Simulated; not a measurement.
## Geometry relaxation of MoS2 (part 1 of 3)

- system: MoS2 (slab, 9 atoms in the cell)
- method: DFT PBEsol, scalar-relativistic, plane waves, PAW, no spin polarisation

The structure derives from an entry of the Crystallography Open Database. The input holds or restrains some coordinates. It belongs to a series of runs on one base structure; here: clean slab, lower half held.

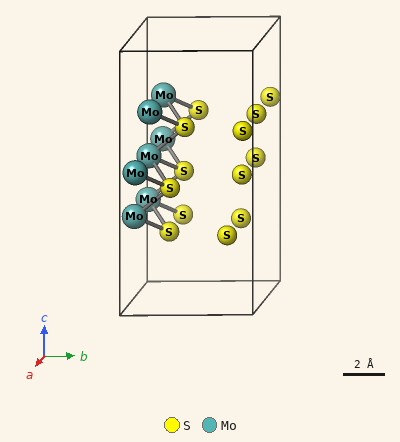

Figure 1. The starting structure (ball-and-stick view of the 2 × 1 repeat of the cell, with the vacuum cut short, seen slightly off an axis). An atom can appear more than once, as a periodic image. Near neighbours in the periodic cell (some may lie outside the picture): S has 2 Mo at 2.39 Å; Mo has 6 S at 2.39 Å; S has 3 Mo at 2.39 Å; Mo has 4 S at 2.39 Å.

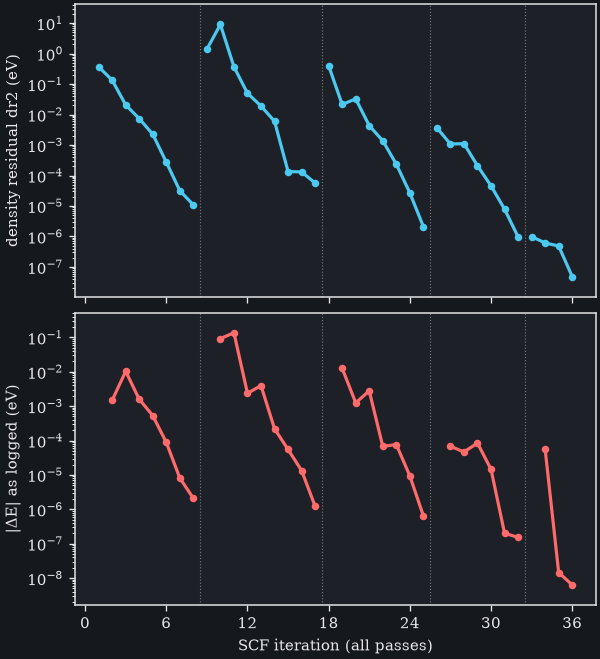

Figure 2. Convergence of the self-consistent field: density residual dr2 and size of the energy change against the SCF iteration. The dotted lines part the SCF passes of the relaxation: geometry steps, rejected trials and re-solves on a re-selected basis. The 5 passes take 4 to 9 iterations each, 36 in all.

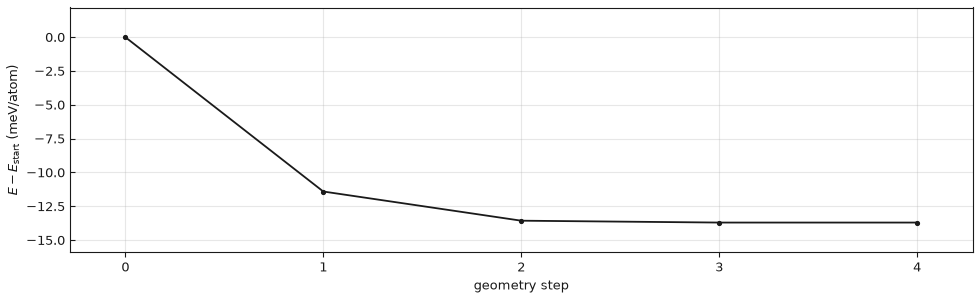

Figure 3. Progress of the restrained relaxation, step by step (the first geometry is step 0 here and step 1 in the log).

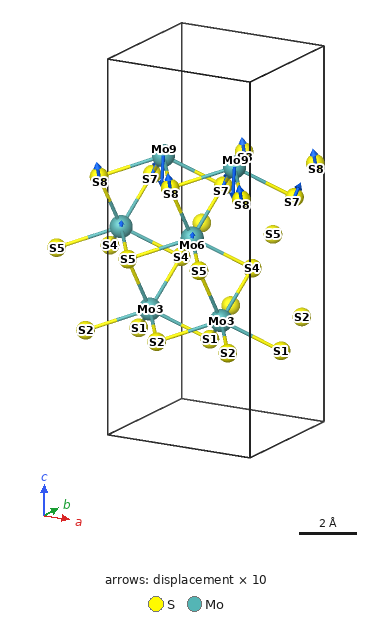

Figure 4. The starting structure with the displacements as blue arrows, magnified 10 times (ball-and-stick view of the 2 × 1 repeat of the cell, with the vacuum cut short, with bonded neighbours outside it, seen slightly off an axis). The energy falls by 13.7 meV per atom in 4 geometry steps. The largest force component left free by the constraints goes from 1.6 to 0.025 eV/Å. The largest move is that of Mo9, 0.12 Å. Largest moves by element: Mo 0.12 Å, S 0.06 Å. The cell stays as it was. Distances before and after: S7–Mo9 2.392 → 2.349 Å, Mo6–S7 2.392 → 2.434 Å, S4–Mo6 2.392 → 2.401 Å. Among the angles that change: S7–Mo9–S8 135.4° → 143.4°, Mo6–S8–Mo9 82.2° → 78.5°, S7–Mo9–S8 81.3° → 84.7°. (Atoms are counted from 1 in the order of the input.)

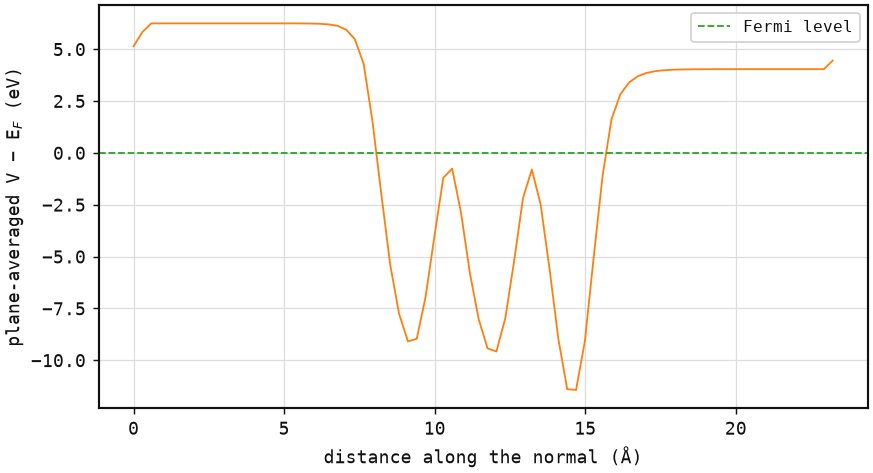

Figure 5. Plane average of the electrostatic potential energy of an electron across the cell, from the Fermi level. The vacuum level lies 4.04 eV above the Fermi level on the upper side and 6.24 eV on the lower.

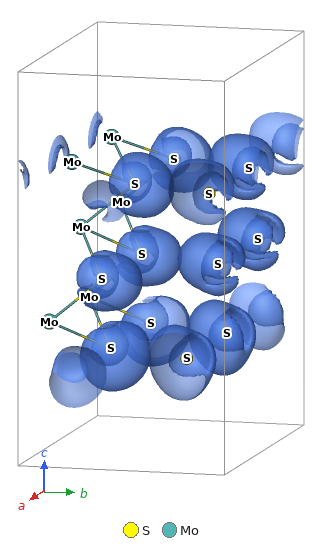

Figure 6. Isosurface of the ELF at 0.8 (blue), seen slightly off an axis. Only the valence region is drawn (cores and ρ < 0.01 e/Å³ removed). Sticks mark near contacts. Along the contacts the grid gives the following. Mo–S (2.35 Å): the ELF is about 0.45 at the midpoint. Mo–S (2.39 Å): the ELF is about 0.45 at the midpoint. In a PAW calculation such maps are meaningful between the atoms, not at the nuclei.

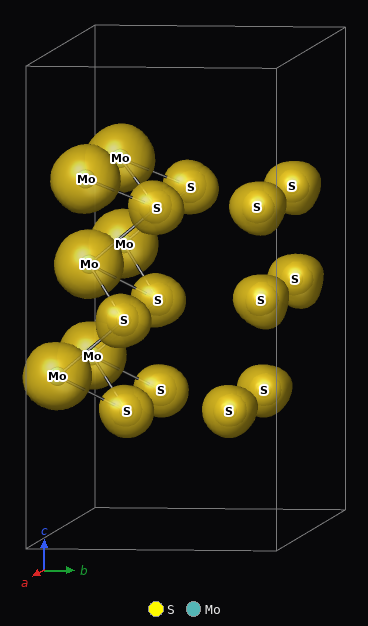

Figure 7. Isosurface of the valence electron density at 1 e/Å³ (yellow), seen slightly off an axis. Sticks mark near contacts. At this value the density breaks into separate islands; it holds about 45 % of the electrons treated as valence (semicore included). It is pinched off along the Mo–S (2.35 Å), Mo–S (2.39 Å) and Mo–S (2.43 Å) contacts. On the grid the lowest density along these lines, outside the cores, is 0.67 e/Å³ (Mo–S, 2.35 Å), 0.62 e/Å³ (Mo–S, 2.39 Å) and 0.55 e/Å³ (Mo–S, 2.43 Å).

The input that produced these results follows, with the program's output.

Input:
```yaml
crystal:
  lattice:
    - [3.1431208285, 0.0, 0.0]
    - [-1.5715604142, 6.3484651024, 0.0]
    - [0.0, 0.0, 23.5089153959]
  atoms:
    - { symbol: S, position: [0.1419093188, 0.2838186376, 0.3615649577] }
    - { symbol: S, position: [0.8989910965, 0.797982193, 0.3805106088] }
    - { symbol: Mo, position: [0.5306428734, 0.0612857467, 0.4092387826] }
    - { symbol: S, position: [0.6725497373, 0.3450994746, 0.4761630875] }
    - { symbol: S, position: [0.429631515, 0.85926303, 0.4951087386] }
    - { symbol: Mo, position: [0.0612832919, 0.1225665837, 0.5238369125] }
    - { symbol: S, position: [0.2031901558, 0.4063803117, 0.5907612174] }
    - { symbol: S, position: [0.9602719335, 0.920543867, 0.6097068685] }
    - { symbol: Mo, position: [0.5919237104, 0.1838474207, 0.6384350423] }
basis:
  ecutwfc: 420
kpoints:
  mp_grid: { grid: [9, 4, 1] }
hamiltonian:
  xc: pbesol
scf:
  occupations: { method: gaussian, width: 0.05 }
output:
  forces: true
  eigenvalues: true
  write_density: true
  write_potential: true
  elf: true
  volumetric_format: npy
relax:
  adjacent_minimum: "off"
  f_tol: 0.03
  max_steps: 70
  constraints: [{ sites: [0, 1, 2, 3, 4] }]
efield:
  axis: 3
  dipole_correction: true
  ramp_width: 0.04
```

Launched with:
```bash
dft run input.yaml --threads 2 --pin off --max-ram 5120MiB --backend cpu --events-out ev --progress --plain --runs-dir out
```

Log:
```
Warning: crystal.symmetry: narrowed to the stabiliser of the k-point mesh — unitary ops 2 → 1; excluded 1 operation that carries a point of the 9×4×1 mesh (shift [0, 0, 0]) off the mesh (the run samples exactly the mesh kpoints.mp_grid names, as under crystal.symmetry.detect: false, and its converged state has the mesh's symmetry, not the crystal's; ε∞, the Born charges and the force constants of a linear response (`dielectric:` by the response, `phonons.method: dfpt`) are averaged over those of the crystal's operations that the state keeps within a tolerance, where `mesh_tensors`, `unaveraged_element` or `gamma_mean_max_change_ev_ang2` stands beside them; a row that `dielectric.field_direction` solves alone is averaged likewise, with nothing beside; a Γ-centred mesh of equal divisions is mapped onto itself by every operation and keeps the whole group, as does a half-shifted one under kpoints.further_shifts: images)
Engine: dft, x86_64-unknown-linux-gnu
Pseudopotentials: kind: paw
Pseudopotential: S, paw, valence charge 6, recommended cutoff 420 eV (normal), S.paw
Pseudopotential: Mo, paw, valence charge 14, recommended cutoff 420 eV (normal), Mo.paw
Functional definition: PBEsol
  exchange = pbesol_x
  correlation = pbesol_c
Crystal: 9 atoms, lattice volume = 469.097 Å³
Basis set: ecut = 420 eV, 9139 PW (Γ), exchange–correlation on 48×90×320 points (8 copies of the dense FFT grid, shifted against one another)
Bands: 48, of which v1, the nominal top of the filled ones, is band 39 counted from 1 (38 counted from 0)
Symmetry: 1 space group operations
k-points: 19 of 36 (time reversal used)
Non-local potential: S, projectors of the file, l = 0: 2, l = 1: 2, l = 2: 2
Non-local potential: Mo, projectors of the file, l = 0: 3, l = 1: 2, l = 2: 2, l = 3: 1
PAW form: soft (Blöchl's): semilocal exchange-correlation on the pseudo side does not see the compensation charge
PAW frozen core: S, regenerated for the run's functional, and the local potential with it (the file was generated under x = pbe(κ = 0.804, μ = 0.2195149727645171), c = pbe(β = 0.06672455060314922))
PAW frozen core: Mo, regenerated for the run's functional, and the local potential with it (the file was generated under x = pbe(κ = 0.804, μ = 0.2195149727645171), c = pbe(β = 0.06672455060314922))
PAW one-centre angular grid: S, 110 points (default); XC on 64 Gauss nodes
PAW one-centre angular grid: Mo, 590 points (default); XC on 64 Gauss nodes
Initial density: superposition of atomic densities (neutral atoms: chi_scale 0, normalization atom), corrected by the library's trained network
Initial wavefunctions: pseudopotential atomic-orbital guess
Functional: x = pbesol(κ = 0.804, μ = 0.12345679012345678), c = pbesol(β = 0.046)
SCF iter   1: F=—  HF=-20005.543522 eV  |F-HF|=—  |Δ(HF+E_count)|=         —  Δρ=5.49e-3  dr2=3.68e-1  ethr=1.77e-3  p=0.247 e·Å  D=9.54e-2 V/Å  ΔV_dip=-2.24 eV  dr2_dipole=1.07e-1  V_vac-E_F(+/−)=3.68/5.93 eV  ⟨swp⟩=8.7  Hψ=4310  notcnv=0  defer=12
efield: sawtooth ramp at fractional position 0.9800 (placed from the atoms, in the widest stretch of the axis that holds none; the zero of the levels goes with the place), width 0.0400; the density the first Hamiltonian is built on has a dipole p = 0.247 e·Å; the dipole correction subtracts the counter field D = 9.54e-2 V/Å, which shifts the + side's vacuum level by -2.24 eV against the − side's; the planar-averaged density in the ramp window peaks in size at 5.5e-6 e/Å³
preconditioner: auto → LDOS  [metal: Δε(μ)=0.048 eV  Ē_g=7.041 eV  σ=0.050 eV  W_gap=0.45  n_scr=46 (ndim 8)  ℏωp=12.6 eV  f_vac=0.595  D(μ)=6.69/eV (n_scr^D=30)  β→1.0]
SCF iter   2: F=—  HF=-20005.542049 eV  |F-HF|=—  |Δ(HF+E_count)|=   1.47e-3  Δρ=3.14e-3  dr2=1.34e-1  ethr=4.71e-4  p=0.282 e·Å  D=1.09e-1 V/Å  ΔV_dip=-2.56 eV  dr2_dipole=3.57e-2  V_vac-E_F(+/−)=3.74/6.29 eV  ⟨swp⟩=2.7  Hψ=1644  notcnv=0  defer=50
SCF iter   3: F=—  HF=-20005.531791 eV  |F-HF|=—  |Δ(HF+E_count)|=   1.03e-2  Δρ=1.32e-3  dr2=2.07e-2  ethr=1.72e-4  p=0.271 e·Å  D=1.04e-1 V/Å  ΔV_dip=-2.46 eV  dr2_dipole=5.14e-4  V_vac-E_F(+/−)=3.74/6.20 eV  ⟨swp⟩=2.0  Hψ=1351  notcnv=0  defer=50
SCF iter   4: F=—  HF=-20005.530204 eV  |F-HF|=—  |Δ(HF+E_count)|=   1.59e-3  Δρ=7.25e-4  dr2=7.36e-3  ethr=2.66e-5  p=0.273 e·Å  D=1.05e-1 V/Å  ΔV_dip=-2.47 eV  dr2_dipole=4.77e-4  V_vac-E_F(+/−)=3.76/6.23 eV  ⟨swp⟩=2.1  Hψ=1324  notcnv=0  defer=50
SCF iter   5: F=—  HF=-20005.529671 eV  |F-HF|=—  |Δ(HF+E_count)|=   5.32e-4  Δρ=3.14e-4  dr2=2.26e-3  ethr=9.44e-6  p=0.272 e·Å  D=1.05e-1 V/Å  ΔV_dip=-2.47 eV  dr2_dipole=4.33e-4  V_vac-E_F(+/−)=3.77/6.23 eV  ⟨swp⟩=2.0  Hψ=1146  notcnv=0  defer=50
SCF iter   6: F=—  HF=-20005.529583 eV  |F-HF|=—  |Δ(HF+E_count)|=   8.84e-5  Δρ=1.32e-4  dr2=2.76e-4  ethr=2.90e-6  p=0.271 e·Å  D=1.05e-1 V/Å  ΔV_dip=-2.46 eV  dr2_dipole=4.41e-5  V_vac-E_F(+/−)=3.78/6.23 eV  ⟨swp⟩=1.7  Hψ=913  notcnv=0  defer=50
SCF iter   7: F=—  HF=-20005.529575 eV  |F-HF|=—  |Δ(HF+E_count)|=   8.13e-6  Δρ=5.50e-5  dr2=3.18e-5  ethr=3.54e-7  p=0.270 e·Å  D=1.04e-1 V/Å  ΔV_dip=-2.45 eV  dr2_dipole=3.88e-8  V_vac-E_F(+/−)=3.78/6.23 eV  ⟨swp⟩=1.9  Hψ=1250  notcnv=0  defer=50
SCF iter   8: F=-20005.529568 eV  HF=-20005.529577 eV  |F-HF|=8.78e-6  |Δ(HF+E_count)|=   2.09e-6  Δρ=3.00e-5  dr2=1.09e-5  ethr=2.88e-8  p=0.270 e·Å  D=1.04e-1 V/Å  ΔV_dip=-2.45 eV  dr2_dipole=6.50e-8  V_vac-E_F(+/−)=3.79/6.23 eV  ⟨swp⟩=19.9  Hψ=9225  notcnv=0
SCF 1 converged in 8 iterations: F = -20005.529568 eV  dr2 = 1.09e-5
  greatest PAW one-centre occupation: 0.999 electrons in one spin orbital (limit 2), on the Mo atom at site 5 (counted from 0), in its partial waves of l = 0
relax step   1: F+E_penalty+E_count = -20005.52956796 eV  Δ(F+E_penalty+E_count) = +0.000e0 eV  max|allowed force component| = 1.613e0 eV/Å  Δτ_max = 0.0000 Å  (8 SCF iters, dr2 threshold 2.25e-5 eV, accepted)
Initial density: handed on by an earlier stage of this run
Initial wavefunctions: those handed on with the density
iter 1 solved again at ethr=2.07e-3 eV; its pass at ethr=3.10e-3 eV (dr2=1.61e0 eV) is discarded
SCF iter   1: F=—  HF=-20005.683052 eV  |F-HF|=—  |Δ(HF+E_count)|=         —  Δρ=9.81e-3  dr2=1.39e0  ethr=2.07e-3  p=0.270 e·Å  D=1.04e-1 V/Å  ΔV_dip=-2.45 eV  dr2_dipole=3.88e-1  V_vac-E_F(+/−)=3.67/6.12 eV  ⟨swp⟩=1.0  Hψ=3360  notcnv=0  defer=37
efield: sawtooth ramp at fractional position 0.9800 (handed on by an earlier solve), width 0.0400; the density the first Hamiltonian is built on has a dipole p = 0.270 e·Å; the dipole correction subtracts the counter field D = 1.04e-1 V/Å, which shifts the + side's vacuum level by -2.45 eV against the − side's; the planar-averaged density in the ramp window peaks in size at 1.3e-6 e/Å³
preconditioner: auto → LDOS  [metal: Δε(μ)=0.001 eV  Ē_g=7.122 eV  σ=0.050 eV  W_gap=0.01  n_scr=46 (ndim 8)  ℏωp=12.6 eV  f_vac=0.599  D(μ)=5.08/eV (n_scr^D=24)  β→1.0]
SCF iter   2: F=—  HF=-20005.774816 eV  |F-HF|=—  |Δ(HF+E_count)|=   9.18e-2  Δρ=1.41e-2  dr2=9.00e0  ethr=1.78e-3  p=0.299 e·Å  D=1.15e-1 V/Å  ΔV_dip=-2.71 eV  dr2_dipole=3.41e0  V_vac-E_F(+/−)=3.76/6.47 eV  ⟨swp⟩=2.1  Hψ=1343  notcnv=0  defer=37  recentre
SCF iter   3: F=—  HF=-20005.638870 eV  |F-HF|=—  |Δ(HF+E_count)|=   1.36e-1  Δρ=4.66e-3  dr2=3.68e-1  ethr=1.78e-3  p=0.268 e·Å  D=1.03e-1 V/Å  ΔV_dip=-2.43 eV  dr2_dipole=1.01e-1  V_vac-E_F(+/−)=3.77/6.19 eV  ⟨swp⟩=2.1  Hψ=1149  notcnv=0  defer=34
SCF iter   4: F=—  HF=-20005.636509 eV  |F-HF|=—  |Δ(HF+E_count)|=   2.36e-3  Δρ=1.75e-3  dr2=5.00e-2  ethr=4.72e-4  p=0.262 e·Å  D=1.01e-1 V/Å  ΔV_dip=-2.38 eV  dr2_dipole=1.20e-2  V_vac-E_F(+/−)=3.88/6.26 eV  ⟨swp⟩=2.0  Hψ=1112  notcnv=0  defer=35
SCF iter   5: F=—  HF=-20005.632548 eV  |F-HF|=—  |Δ(HF+E_count)|=   3.96e-3  Δρ=6.75e-4  dr2=1.90e-2  ethr=6.41e-5  p=0.255 e·Å  D=9.85e-2 V/Å  ΔV_dip=-2.31 eV  dr2_dipole=7.43e-3  V_vac-E_F(+/−)=3.93/6.24 eV  ⟨swp⟩=2.0  Hψ=1333  notcnv=0  defer=35
SCF iter   6: F=—  HF=-20005.632329 eV  |F-HF|=—  |Δ(HF+E_count)|=   2.20e-4  Δρ=3.87e-4  dr2=6.00e-3  ethr=2.43e-5  p=0.251 e·Å  D=9.67e-2 V/Å  ΔV_dip=-2.27 eV  dr2_dipole=2.73e-3  V_vac-E_F(+/−)=3.97/6.24 eV  ⟨swp⟩=1.4  Hψ=961  notcnv=0  defer=35
SCF iter   7: F=—  HF=-20005.632274 eV  |F-HF|=—  |Δ(HF+E_count)|=   5.50e-5  Δρ=8.67e-5  dr2=1.35e-4  ethr=7.69e-6  p=0.247 e·Å  D=9.54e-2 V/Å  ΔV_dip=-2.24 eV  dr2_dipole=5.70e-5  V_vac-E_F(+/−)=3.99/6.24 eV  ⟨swp⟩=1.1  Hψ=898  notcnv=0  defer=35
SCF iter   8: F=—  HF=-20005.632287 eV  |F-HF|=—  |Δ(HF+E_count)|=   1.34e-5  Δρ=6.45e-5  dr2=1.31e-4  ethr=1.73e-7  p=0.245 e·Å  D=9.47e-2 V/Å  ΔV_dip=-2.23 eV  dr2_dipole=3.40e-5  V_vac-E_F(+/−)=4.01/6.23 eV  ⟨swp⟩=2.2  Hψ=1283  notcnv=0  defer=35
SCF iter   9: F=-20005.632217 eV  HF=-20005.632288 eV  |F-HF|=7.12e-5  |Δ(HF+E_count)|=   1.23e-6  Δρ=3.80e-5  dr2=5.67e-5  ethr=1.28e-7  p=0.245 e·Å  D=9.45e-2 V/Å  ΔV_dip=-2.22 eV  dr2_dipole=1.78e-5  V_vac-E_F(+/−)=4.01/6.24 eV  ⟨swp⟩=19.7  Hψ=9221  notcnv=0
SCF 2 converged in 9 iterations: F = -20005.632217 eV  dr2 = 5.67e-5
  greatest PAW one-centre occupation: 0.999 electrons in one spin orbital (limit 2), on the Mo atom at site 8 (counted from 0), in its partial waves of l = 0
relax step   2: F+E_penalty+E_count = -20005.63221709 eV  Δ(F+E_penalty+E_count) = -1.026e-1 eV  max|allowed force component| = 5.222e-1 eV/Å  Δτ_max = 0.1941 Å  (9 SCF iters, dr2 threshold 1.00e-4 eV, accepted)
iter 1 solved again at ethr=4.30e-4 eV; its pass at ethr=3.10e-3 eV (dr2=3.36e-1 eV) is discarded
```

Timing: a run of the PBEsol relaxation behind this (9 atoms in its input) needed 60 s on 2 threads of Intel Xeon 6975P-C (Granite Rapids), with a peak memory of 0.85 GiB. The host was shared, and the program was a development build.
